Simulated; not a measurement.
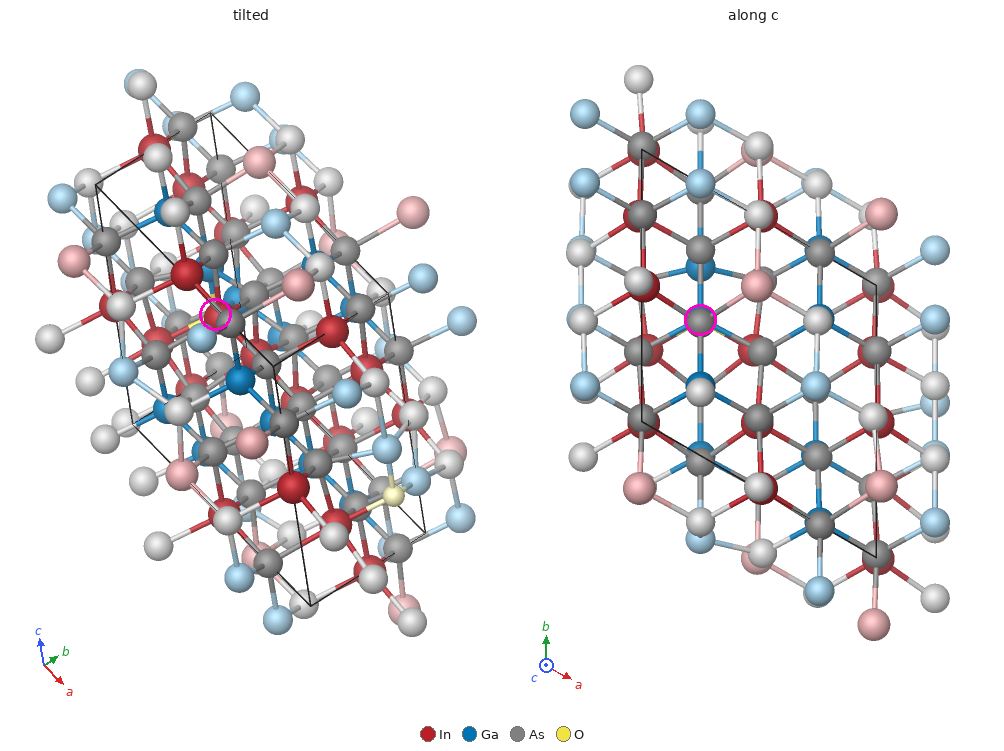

The image is a ball-and-stick drawing of a crystal, viewed slightly off an axis and along the c axis. Atoms at the boundary of the simulation cell (the box) are drawn once for each face, edge or corner they touch. Bonded atoms from the next cells complete the picture, in fainter colours.

The cell is given by a = 10.34 Å, b = 10.34 Å, c = 10.34 Å, α = 109.04°, β = 109.69°, γ = 109.69°.

The composition is In$_{8}$Ga$_{8}$As$_{16}$O.

**Which of the Bravais lattices applies?**

Face-centred orthorhombic.

**What are the neighbours of As?**

Each As has two In and two Ga (about 2.6 to 2.8 Å to In, 2.5 to 3.0 Å to Ga).

**What extended units do the bonds make?**

The bonds build a three-dimensional framework.

Starting structure: a structure listed in the Materials Project, repeated into a supercell with a point defect put in. The atoms were relaxed in a fixed cell with the program, DFT PBE, scalar-relativistic, plane waves, PAW.

Time and hardware: the PBE relaxation behind this (33 atoms in its input) took 8.9 min on 4 threads of Intel Xeon Platinum 8488C (Sapphire Rapids), with a peak memory of 4.9 GiB. The host was shared, and the program was a development build.
